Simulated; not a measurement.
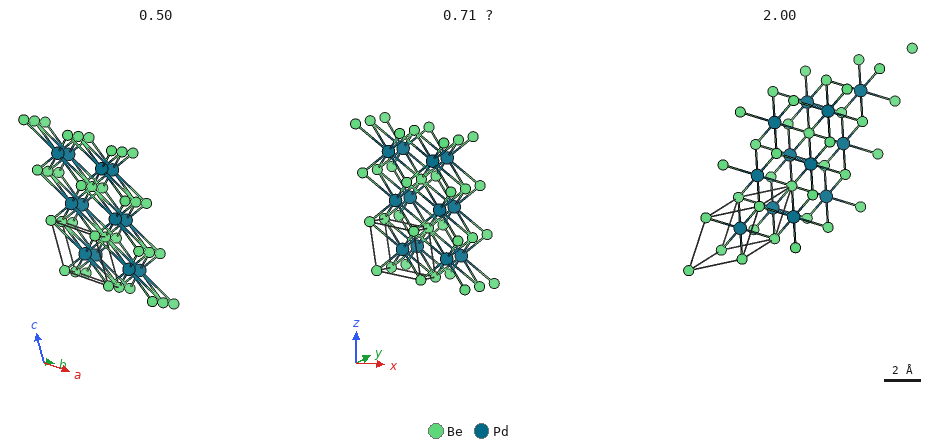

A crystal of BePd (Pm-3m): the ratio of the cell's length along [111] to its lengths across, counted as 1 for the reference, is changed at fixed volume (a trigonal path), with the atoms kept at their fractional coordinates. x, y and z are the Cartesian axes of the input. Style: ball-and-stick. Shown: the cell of the calculation, repeated 2 × 2 × 3 with one cell outlined, slightly off an axis.

The calculation used DFT r2SCAN, scalar-relativistic, plane waves, PAW. Settings: plane-wave cutoff 500 eV; k-point mesh 18 × 18 × 18; occupations gaussian; smearing width 0.15 eV; no spin polarisation. Energies (free energies at the smearing named) are counted from the cell as listed in its source, which wasn't relaxed.

```json
{"axial ratio over its reference value": "0.50", "energy change (meV/atom)": "4189"}
{"axial ratio over its reference value": "0.60", "energy change (meV/atom)": "1857"}
{"axial ratio over its reference value": "0.71", "energy change (meV/atom)": "?"}
{"axial ratio over its reference value": "0.85", "energy change (meV/atom)": "132"}
{"axial ratio over its reference value": "0.93", "energy change (meV/atom)": "23"}
{"axial ratio over its reference value": "1.00", "energy change (meV/atom)": "0"}
{"axial ratio over its reference value": "1.08", "energy change (meV/atom)": "21"}
{"axial ratio over its reference value": "1.20", "energy change (meV/atom)": "98"}
{"axial ratio over its reference value": "1.41", "energy change (meV/atom)": "256"}
{"axial ratio over its reference value": "1.70", "energy change (meV/atom)": "394"}
{"axial ratio over its reference value": "2.00", "energy change (meV/atom)": "438"}
```

Q: One row is withheld. What is its energy?

A: A straight line between the two neighbours gives 1098 meV/atom. A cubic through the four nearest rows (0.50, 0.60, 0.85, 0.93) gives, with Lagrange weights, (−0.2251)(4189) + (0.7840)(1857) + (0.7260)(132) + (−0.2849)(23) = 602 meV/atom. The calculation gives 709 meV/atom, so the cubic is 107 meV/atom too low and the straight line 389 meV/atom too high, as the curve bends upwards here.

The whole profile:

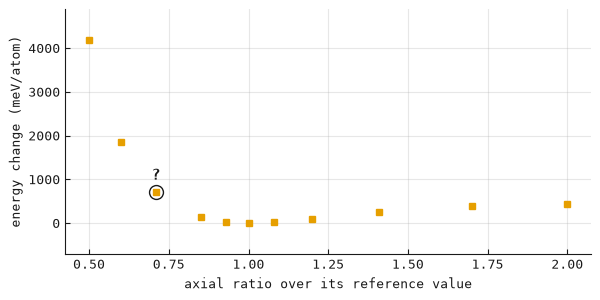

Timing: 11 of the runs behind this (r2SCAN single point; inputs of 2 atoms) took 5.5 to 22 s of wall time each (median 19 s), on one thread of Arm Neoverse V2. Launch command: `dft run input.yaml --threads 1 --pin off --max-ram 2560MiB --backend cpu --events-out ev --progress --plain --runs-dir out`. The hosts were shared with other jobs. The program was a development build.
